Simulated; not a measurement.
# TiSi2: 5 runs along one coordinate

System: TiSi2 (6 atoms in the cell).
Method: DFT PBE, scalar-relativistic, plane waves, PAW, no spin polarisation.

The 5 runs differ only in the geometry, by a shift of atoms along one path in a fixed cell. The shift s is measured from run 3: Ti1 moves along the Cartesian direction (0.00, 0.00, 1.00), and Ti2 with it in fixed proportion. The structure derives from an entry of the Crystallography Open Database.

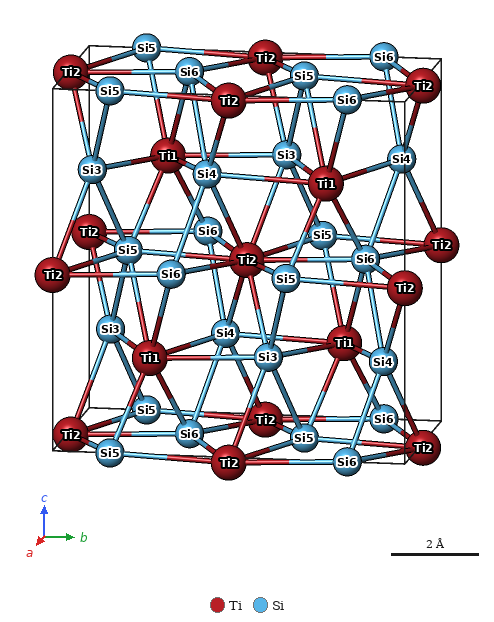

Figure 1. The structure of run 3 (ball-and-stick view of the cell 4 times as large as that of the calculation, set on its symmetry axes, seen slightly off an axis; atoms are numbered from 1 in the order of the input).

## Input of run 3
```yaml
crystal:
  lattice:
    - [0.0, 4.1351811254, 4.2795976059]
    - [2.4038689114, 0.0, 4.2795976059]
    - [2.4038689114, 4.1351811254, 0.0]
  atoms:
    - { symbol: Ti, position: [0.7646041768, 0.7646041768, 0.7353958232] }
    - { symbol: Ti, position: [0.5146041768, 0.5146041768, 0.4853958232] }
    - { symbol: Si, position: [0.0868244589, 0.4131755411, 0.0868244589] }
    - { symbol: Si, position: [0.4131755411, 0.0868244589, 0.4131755411] }
    - { symbol: Si, position: [0.1631755411, 0.8368244589, 0.1631755411] }
    - { symbol: Si, position: [0.8368244589, 0.1631755411, 0.8368244589] }
basis:
  ecutwfc: 420
kpoints:
  mp_grid: { grid: [14, 14, 14] }
hamiltonian:
  xc: pbe
scf:
  occupations: { method: gaussian, width: 0.15 }
output:
  forces: true
  stress: true
  eigenvalues: true
```

Command:
```bash
dft run input.yaml --threads 1 --pin off --max-ram 2560MiB --backend cpu --events-out ev --progress --plain --runs-dir out
```

Lattice vectors (Å) and fractional positions of run 3:
```
   0.000000    4.135181    4.279598
   2.403869    0.000000    4.279598
   2.403869    4.135181    0.000000
Ti  0.764604  0.764604  0.735396
Ti  0.514604  0.514604  0.485396
Si  0.086824  0.413176  0.086824
Si  0.413176  0.086824  0.413176
Si  0.163176  0.836824  0.163176
Si  0.836824  0.163176  0.836824
```

Run 4 differs from it as follows:
```diff
-    - { symbol: Ti, position: [0.7646041768, 0.7646041768, 0.7353958232] }
-    - { symbol: Ti, position: [0.5146041768, 0.5146041768, 0.4853958232] }
+    - { symbol: Ti, position: [0.7719062652, 0.7719062652, 0.7280937348] }
+    - { symbol: Ti, position: [0.5219062652, 0.5219062652, 0.4780937348] }
```

## Results, with one run withheld

| run | shift s of Ti1 (Å) | free energy per atom, from the lowest run given (meV) | pressure (GPa) | force along the path (eV/Å) |
| --- | --- | --- | --- | --- |
| 1 | −0.3750 | 132.18 | 4.23 | 6.998 |
| 2 | −0.0625 | 0.00 | 0.26 | −1.634 |
| 3 | 0.0000 | 25.71 | 1.05 | −3.314 |
| 4 | 0.0625 | ? | ? | ? |
| 5 | 0.1875 | 215.81 | 6.63 | −9.094 |

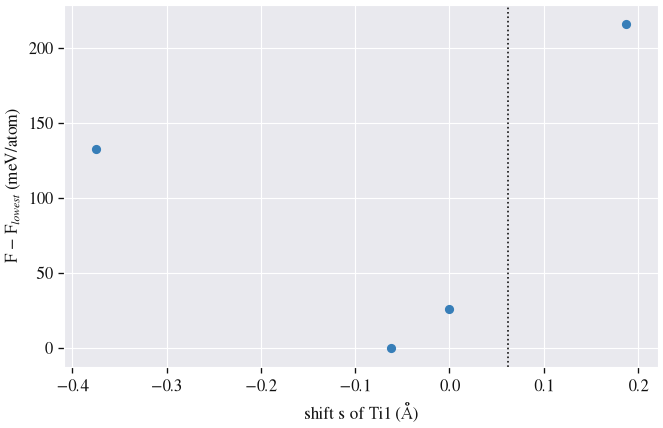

Figure 2. Free energy per atom of the runs given; the dotted line marks run 4.

What should run 4 give?

A quadratic polynomial in the coordinate, fitted to the 4 runs given, misses them by at most 0.79 meV per atom. With x = s + 0.0625, it reads F = −0.70659 + 291.79 x + 2295 x² (meV per atom). At run 4 it gives 71.63 meV per atom, and the run itself gives 69.37. The slope of the fit gives a force −dF/ds of −5.193 eV/Å along the path (summed over the atoms that move), and the printed forces give −5.087 eV/Å. The fit has its minimum at s = −0.1261 Å.

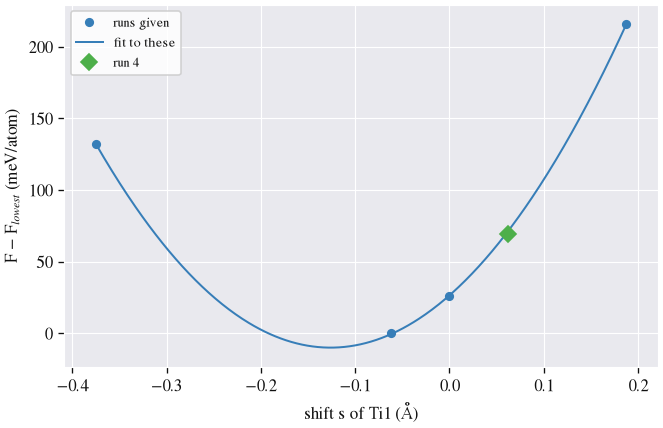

Figure 3. The fit and the withheld run.

## Output, shortened to warnings, some set-up lines, iterations and results (run 4)
```
Basis set: ecut = 420 eV, 1627 PW (Γ), exchange–correlation on 80×72×64 points (8 copies of the dense FFT grid, shifted against one another)
Symmetry: 4 space group operations
k-points: 428 of 2744 (time reversal used)
Initial density: superposition of atomic densities (neutral atoms: chi_scale 0, normalization atom), corrected by the library's trained network
[...]
SCF iter   1: F=—  HF=-7545.471535 eV  |F-HF|=—  |Δ(HF+E_count)|=         —  Δρ=4.00e-3  dr2=1.71e-2  ethr=1.77e-3  ⟨swp⟩=6.0  Hψ=54730  notcnv=0
SCF iter   2: F=—  HF=-7545.469997 eV  |F-HF|=—  |Δ(HF+E_count)|=   1.54e-3  Δρ=1.96e-3  dr2=3.49e-3  ethr=4.28e-5  ⟨swp⟩=1.1  Hψ=14612  notcnv=0
SCF iter   3: F=—  HF=-7545.469824 eV  |F-HF|=—  |Δ(HF+E_count)|=   1.73e-4  Δρ=5.37e-4  dr2=2.95e-4  ethr=8.72e-6  ⟨swp⟩=2.5  Hψ=15078  notcnv=0
SCF iter   4: F=—  HF=-7545.469783 eV  |F-HF|=—  |Δ(HF+E_count)|=   4.04e-5  Δρ=9.05e-5  dr2=6.68e-6  ethr=7.38e-7  ⟨swp⟩=2.0  Hψ=15074  notcnv=0
SCF iter   5: F=—  HF=-7545.469775 eV  |F-HF|=—  |Δ(HF+E_count)|=   8.51e-6  Δρ=1.64e-5  dr2=1.41e-7  ethr=1.67e-8  ⟨swp⟩=2.0  Hψ=15267  notcnv=0
SCF iter   6: F=-7545.469775 eV  HF=-7545.469775 eV  |F-HF|=3.63e-9  |Δ(HF+E_count)|=   2.70e-8  Δρ=2.39e-6  dr2=5.48e-9  ethr=2.50e-10  ⟨swp⟩=8.4  Hψ=46178  notcnv=0
SCF 1 converged in 6 iterations: F = -7545.469775 eV  dr2 = 5.48e-9
SCF converged after 6 iterations
Free energy (F): -7545.469775 eV
Harris-Foulkes:  -7545.469775 eV  (|F-HF|=3.63e-9)
Internal energy: -7545.443674 eV  (E = F + TS)
E sigma→0 (E₀):  -7545.456724 eV
Entropy (-TS):   -0.026101 eV (-4.350 meV/atom)
Fermi energy:    12.417618 eV
--- Per-component energies (eV) ---
  E_band       = -221.607038
  E_kinetic    = 719.267488
  E_local      = -2051.399001  (includes V_loc(G=0)·N_el)
  E_nonlocal   = 117.621963
  E_hartree    = 893.129416
  E_xc         = -423.234042
  E_vxc        = -441.139488  (∫ρ·V_xc dr)
  E_paw        = -4146.284754  (= ΣΔE_a)
  E_vpaw       = -352.213746  (= ΣTr[D̂ρ^β])
  E_aug_tail   = 0.000268  (compensation charges beyond the density's cutoff)
  E_ewald      = -2654.545012
  E_smearing   = -0.026101  (= −TS)
  E_closure    = -0.000000  (closes the sum)
  Σ components = -7545.469775   (vs F -7545.469775, Δ=0.00e0)
--- Forces (eV/Å), atoms counted from 1 ---
  atom   1  Ti    -0.00000000    -0.00000000    -2.54359878
  atom   2  Ti     0.00000000    -0.00000000    -2.54359878
  atom   3  Si    -0.63351292     0.14294906     1.27179400
  atom   4  Si     0.63351292    -0.14294906     1.27179400
  atom   5  Si    -0.63351292    -0.14294906     1.27179400
  atom   6  Si     0.63351292     0.14294906     1.27179400
  max |Σ_I F_I| component: 2.16e-5 eV/Å
--- Stress (GPa, compression-positive) ---
        1.765337      -0.000000      -0.000000
       -0.000000       0.438238       0.000000
       -0.000000       0.000000       4.910759
  P = ⅓ Tr σ = 2.3714 GPa (23.714 kbar)
```

Time and hardware: 5 timed runs behind this (PBE single point; inputs of 6 atoms) needed 26 to 27 s of wall time each (median 26 s), on one thread of AMD EPYC 9R45 (Zen 5). The hosts were shared with other jobs. The program was a development build.
